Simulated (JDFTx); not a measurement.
# SnSe2: 7 runs along one coordinate

System: SnSe2 (3 atoms in the cell).
Method: Kohn-Sham DFT of a periodic cell, PBEsol, PseudoDojo-SR-PBEsol-0.4.1-standard, no spin polarisation (JDFTx 1.7.0 (patched build)).

The 7 runs differ only in the geometry, by an even scaling of the cell at fixed fractional positions. The structure derives from an entry of the Crystallography Open Database.

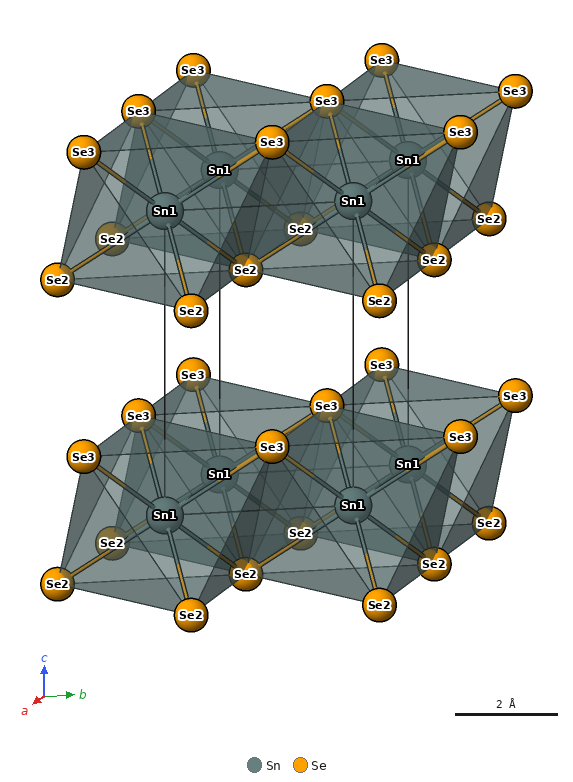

Figure 1. The structure of run 4 (polyhedral view of the cell of the calculation, seen slightly off an axis; polyhedra are completed across the faces of the cell; atoms are numbered from 1 in the order of the input).

**Input of run 4**
```
lattice \
    7.2017462609    -3.6008731305     0.0000000000 \
    0.0000000000     6.2368952135     0.0000000000 \
    0.0000000000     0.0000000000    11.5953595007
coords-type Lattice
ion Sn     0.0000000000     0.0000000000     0.0000000000 1
ion Se     0.6666666667     0.3333333333     0.7510000000 1
ion Se     0.3333333333     0.6666666667     0.2490000000 1

ion-species pseudo/Sn.upf
ion-species pseudo/Se.upf
elec-cutoff 43 344
elec-ex-corr gga-PBEsol
kpoint-folding 8 8 5
elec-smearing Fermi 0.0018374661
elec-n-bands 31
electronic-SCF nIterations 100 energyDiffThreshold 1e-09
electronic-minimize nIterations 30 energyDiffThreshold 1e-7
forces-output-coords Cartesian

dump-name run.$VAR
dump End Ecomponents EigStats BandEigs Kpoints Forces Stress ElecDensity Dtot KEdensity
```

Command:
```bash
jdftx -c 1 -i SnSe2.in -o SnSe2.out
```

Run 2 differs from it as follows:
```diff
-    7.2017462609    -3.6008731305     0.0000000000 \
-    0.0000000000     6.2368952135     0.0000000000 \
-    0.0000000000     0.0000000000    11.5953595007
+    7.1044134340    -3.5522067171     0.0000000000 \
+    0.0000000000     6.1526025128     0.0000000000 \
+    0.0000000000     0.0000000000    11.4386462427
```

**Results, with one run withheld**

```csv
run,volume per atom (Å³),"free energy per atom, from the lowest run given (meV)",pressure (GPa),gap on the mesh (eV)
1,24.182,59.73,8.23,0.78
2,24.697,?,?,?
3,25.212,19.68,4.36,0.74
4,25.726,8.32,2.73,0.72
5,26.241,1.94,1.26,0.69
6,26.755,0.00,−0.05,0.67
7,27.270,2.05,−1.22,0.64
```

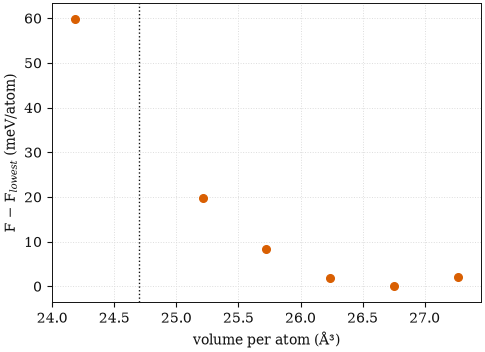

Figure 2. Free energy per atom of the runs given; the dotted line marks run 2.

Fit the runs given and predict run 2.

A cubic polynomial in V^(−2/3) (the Birch–Murnaghan form), fitted to the 6 runs given, misses them by at most 0.01 meV per atom. With x = V^(−2/3) − 0.11434 Å⁻², it reads F = 6.1444 + 4924.9 x + 9.939e+05 x² + 3.0055e+06 x³ (meV per atom). At run 2 it gives 36.60 meV per atom, and the run itself gives 36.60. The slope of the fit gives a pressure −dF/dV of 6.19 GPa there, and the run prints 6.19 GPa. The fit has its minimum at 26.739 Å³ per atom, where V d²F/dV² gives 64.7 GPa. Cell shape and fractional positions are held, so this is the stiffness under even scaling; the relaxed bulk modulus wasn't computed and can be far lower in a crystal of layers, chains or molecules like this one. The gap on the mesh goes, without turning, from 0.78 eV in run 1 to 0.64 eV in run 7; run 2 has 0.76 eV. These are gaps of this functional on this mesh, which can miss the band edges; they aren't the measured gap.

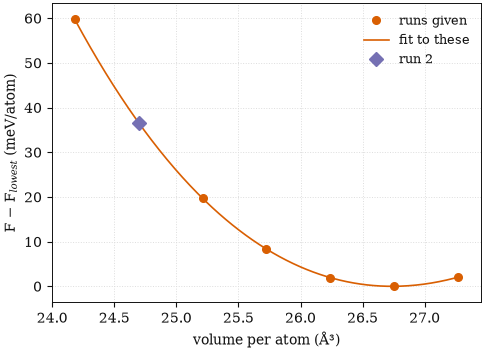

Figure 3. The fit and the withheld run.

**Some lines of the output (run 2)**
```
[...]
unit cell volume = 499.99
     Etot =     -290.5452190916668656
        F =     -290.5452201020765415
	HOMO-LUMO gap: +0.027986
	Optical gap  : +0.042112 at state 0 ( [ +0.000000 +0.000000 +0.000000 ] spin 0 )
```

Timing: 7 timed runs behind this (PBEsol equation of state; inputs of 3 atoms) needed 5.2 to 6.2 min of wall time each (median 5.7 min), on one thread of AMD EPYC 7R43 (Zen 3). The hosts were shared with other jobs.
